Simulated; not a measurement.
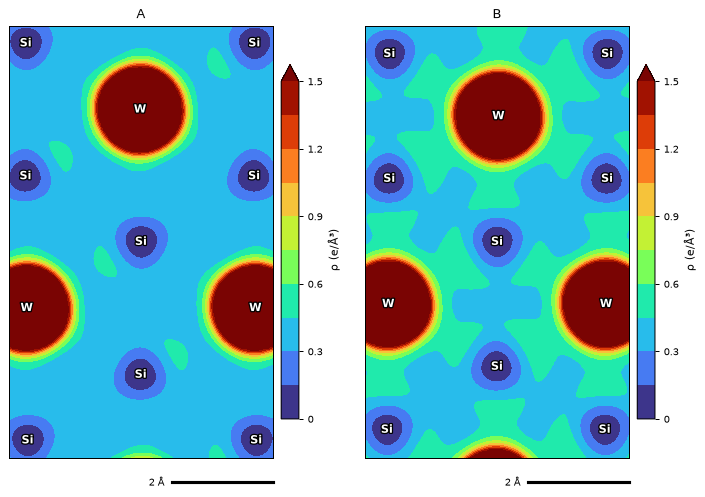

Si$_{2}$W. The valence pseudo-density of two cells that differ in size and shape, on the (001) plane of each (indices in the axes of the calculation cell), at one length scale and on one colour scale; one has 11.6 and the other 13.7 Å³ an atom.

Method: DFT PBE, scalar-relativistic, plane waves, PAW.

Core electrons are frozen (PAW), and the valence fields are smoothed inside the atomic spheres.

Question: Which panel shows the smaller cell, and what does the compression change?

Answer: Panel B is the smaller cell, by 15 % in volume. From the larger cell to the smaller, the shortest Si–W contact goes from 2.63 to 2.50 Å, and the density at its midpoint from 0.42 to 0.51 e/Å³; the pressure goes from 0.0 to 50 GPa.

Run times: of two timed runs behind this (inputs of 3 atoms), the shorter needed 59 s of wall time and the longer 65 s, on one thread of Intel Xeon 6975P-C (Granite Rapids). The hosts were shared with other jobs. The program was a development build.
